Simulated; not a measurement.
# Rh: 8 runs along one coordinate

System: Rh (2 atoms in the cell).
Method: DFT PBEsol, scalar-relativistic, plane waves, PAW, no spin polarisation.

The 8 runs differ only in the geometry, by a shift of atoms along one path in a fixed cell. The shift s is measured from run 5: Rh1 moves along the Cartesian direction (0.00, −1.00, 0.00), and Rh2 with it in fixed proportion. The structure derives from an entry of the Crystallography Open Database.

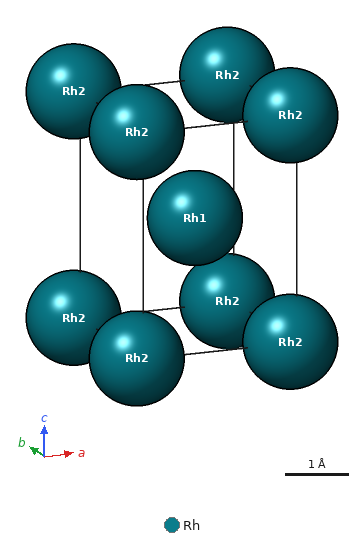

Figure 1. The structure of run 5 (spheres-only view of the cell of the calculation, seen slightly off an axis; atoms are numbered from 1 in the order of the input). An atom can appear more than once, as a periodic image.

**Input of run 5**
```yaml
crystal:
  lattice:
    - [0.0, -1.8899965797, -1.8899965797]
    - [0.0, 1.8899965797, -1.8899965797]
    - [3.7799931594, 0.0, 0.0]
  atoms:
    - { symbol: Rh, position: [0.5297619586, 0.4702380414, 0.5] }
    - { symbol: Rh, position: [-0.0297619586, 0.0297619586, 0.0] }
basis:
  ecutwfc: 420
kpoints:
  mp_grid: { grid: [22, 22, 16] }
hamiltonian:
  xc: pbesol
scf:
  occupations: { method: gaussian, width: 0.15 }
output:
  forces: true
  stress: true
  eigenvalues: true
```

Command:
```bash
dft run input.yaml --threads 2 --pin off --max-ram 5120MiB --backend cpu --events-out ev --progress --plain --runs-dir out
```

Lattice vectors (Å) and fractional positions of run 5:
```
   0.000000   -1.889997   -1.889997
   0.000000    1.889997   -1.889997
   3.779993    0.000000    0.000000
Rh  0.529762  0.470238  0.500000
Rh -0.029762  0.029762  0.000000
```

Run 3 differs from it as follows:
```diff
-    - { symbol: Rh, position: [0.5297619586, 0.4702380414, 0.5] }
-    - { symbol: Rh, position: [-0.0297619586, 0.0297619586, 0.0] }
+    - { symbol: Rh, position: [0.5099206529, 0.4900793471, 0.5] }
+    - { symbol: Rh, position: [-0.0099206529, 0.0099206529, 0.0] }
```

**Results, with one run withheld**

| run | shift s of Rh1 (Å) | free energy per atom, from the lowest run given (meV) | pressure (GPa) | force along the path (eV/Å) |
| --- | --- | --- | --- | --- |
| 1 | −0.4125 | 606.72 | 27.16 | 8.292 |
| 2 | −0.2625 | 119.96 | 6.93 | 4.339 |
| 3 | −0.0750 | ? | ? | ? |
| 4 | −0.0375 | 0.00 | 1.79 | −2.099 |
| 5 | 0.0000 | 49.45 | 3.92 | −3.188 |
| 6 | 0.0750 | 212.36 | 10.82 | −5.514 |
| 7 | 0.1125 | 326.07 | 15.56 | −6.593 |
| 8 | 0.1500 | 458.65 | 21.05 | −7.509 |

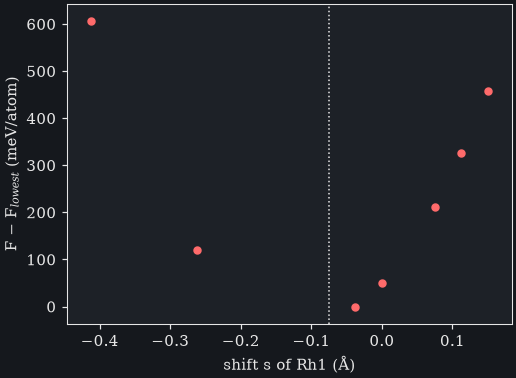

Figure 2. Free energy per atom of the runs given; the dotted line marks run 3.

Fit the runs given and predict run 3.

A cubic polynomial in the coordinate, fitted to the 7 runs given, misses them by at most 1.07 meV per atom. With x = s + 0.0536, it reads F = −16.721 + 855.44 x + 7247.9 x² + 69.719 x³ (meV per atom). At run 3 it gives −31.71 meV per atom, and the run itself gives −29.38. The slope of the fit gives a force −dF/ds of −1.091 eV/Å along the path (summed over the atoms that move), and the printed forces give −1.037 eV/Å. The fit has its minimum at s = −0.1127 Å. The fit misses that run by 2.33 meV per atom.

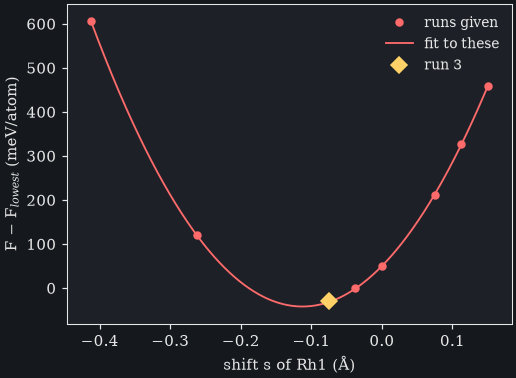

Figure 3. The fit and the withheld run.

**Output, shortened to warnings, some set-up lines, iterations and results (run 3)**
```
Basis set: ecut = 420 eV, 513 PW (Γ), exchange–correlation on 36×36×54 points (8 copies of the dense FFT grid, shifted against one another)
Symmetry: 8 space group operations
k-points: 1197 of 7744
Initial density: superposition of atomic densities (neutral atoms: chi_scale 0, normalization atom), corrected by the library's trained network
[...]
SCF iter   1: F=—  HF=-12677.491557 eV  |F-HF|=—  |Δ(HF+E_count)|=         —  Δρ=9.54e-3  dr2=1.98e-2  ethr=1.77e-3  ⟨swp⟩=4.7  Hψ=95413  notcnv=0
SCF iter   2: F=—  HF=-12677.488691 eV  |F-HF|=—  |Δ(HF+E_count)|=   2.87e-3  Δρ=4.83e-3  dr2=5.06e-3  ethr=5.83e-5  ⟨swp⟩=2.1  Hψ=44358  notcnv=0
SCF iter   3: F=—  HF=-12677.486890 eV  |F-HF|=—  |Δ(HF+E_count)|=   1.80e-3  Δρ=4.05e-4  dr2=1.76e-5  ethr=1.49e-5  ⟨swp⟩=2.0  Hψ=35763  notcnv=0
SCF iter   4: F=—  HF=-12677.486875 eV  |F-HF|=—  |Δ(HF+E_count)|=   1.46e-5  Δρ=8.32e-5  dr2=3.90e-7  ethr=5.18e-8  ⟨swp⟩=2.3  Hψ=44065  notcnv=0
SCF iter   5: F=-12677.486875 eV  HF=-12677.486875 eV  |F-HF|=1.31e-8  |Δ(HF+E_count)|=   4.02e-8  Δρ=1.30e-5  dr2=2.10e-8  ethr=1.15e-9  ⟨swp⟩=2.1  Hψ=45654  notcnv=0
SCF iter   6: F=-12677.486875 eV  HF=-12677.486875 eV  |F-HF|=1.95e-10  |Δ(HF+E_count)|=   5.24e-9  Δρ=2.10e-6  dr2=3.48e-10  ethr=6.18e-11  ⟨swp⟩=1.4  Hψ=79231  notcnv=0
SCF 1 converged in 6 iterations: F = -12677.486875 eV  dr2 = 3.48e-10
SCF converged after 6 iterations
Free energy (F): -12677.486875 eV
Harris-Foulkes:  -12677.486875 eV  (|F-HF|=1.95e-10)
Internal energy: -12677.458442 eV  (E = F + TS)
E sigma→0 (E₀):  -12677.472659 eV
Entropy (-TS):   -0.028432 eV (-14.216 meV/atom)
Fermi energy:    22.770469 eV
--- Per-component energies (eV) ---
  E_band       = -159.683812
  E_kinetic    = 1147.544834
  E_local      = -3084.137372  (includes V_loc(G=0)·N_el)
  E_nonlocal   = 712.579864
  E_hartree    = 1082.065615
  E_xc         = -441.721667
  E_vxc        = -556.596310  (∫ρ·V_xc dr)
  E_paw        = -7047.620131  (= ΣΔE_a)
  E_vpaw       = -543.208169  (= ΣTr[D̂ρ^β])
  E_aug_tail   = 0.001616  (compensation charges beyond the density's cutoff)
  E_ewald      = -5046.723601
  E_core_change = 0.552399  (= ΣΔE_core)
  E_smearing   = -0.028432  (= −TS)
  E_closure    = -0.000000  (closes the sum)
  Σ components = -12677.486875   (vs F -12677.486875, Δ=0.00e0)
--- Forces (eV/Å), atoms counted from 1 ---
  atom   1  Rh     0.00000000     0.51843375     0.00000000
  atom   2  Rh     0.00000000    -0.51843375     0.00000000
  max |Σ_I F_I| component: 0.00e0 eV/Å
--- Stress (GPa, compression-positive) ---
        0.865592       0.000000       0.000000
        0.000000       0.753697       0.000000
        0.000000       0.000000      -0.107236
  P = ⅓ Tr σ = 0.5040 GPa (5.040 kbar)
```

Cost: 8 timed runs behind this (PBEsol single point; inputs of 2 atoms) took 14 to 18 s of wall time each (median 14 s), on 2 threads of Arm Neoverse V2. The hosts were shared, and the program was a development build.
